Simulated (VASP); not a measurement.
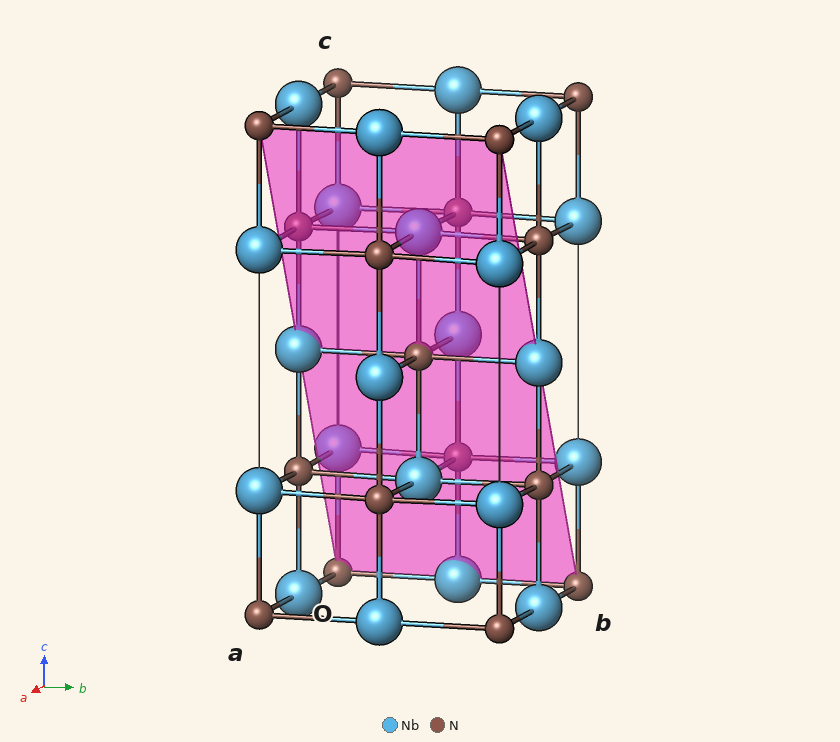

Crystal: Nb4N3, a cell listed in the Materials Project, as set up for an electronic-structure calculation. Every member of one family of equally spaced planes, hx + ky + lz = a whole number, that cuts the unit cell is shaded (one member passes through the origin O). The drawing is computed from the coordinates (standard cell, symmetry found to 0.002 Å).

a = 4.429 Å, b = 4.429 Å, c = 8.712 Å, α = 90.00°, β = 90.00°, γ = 90.00°.

Index the planes.

(1 0 −1); the opposite sign names the same planes. The member next to the origin meets the axes a at 1, b never, c at −1.

What is the spacing?

d = 3.948 Å.

Which atoms of the cell lie in these planes (within 0.03 Å)?

2 of the 8 Nb, 2 of the 6 N.

The space group is I4/mmm (No. 139). How many reflections hkl are equivalent to this one (itself included), and does it occur?

8 reflections are equivalent in the Laue class 4/mmm. The space group allows the reflection.

Time and hardware: the PBE single point behind this (7 atoms in its input) needed 5.1 min of wall time on one MPI rank of Intel Xeon 6975P-C (Granite Rapids). The command was `mpirun -np 1 vasp_std > vasp.out`. The host was shared, so the time is rough.
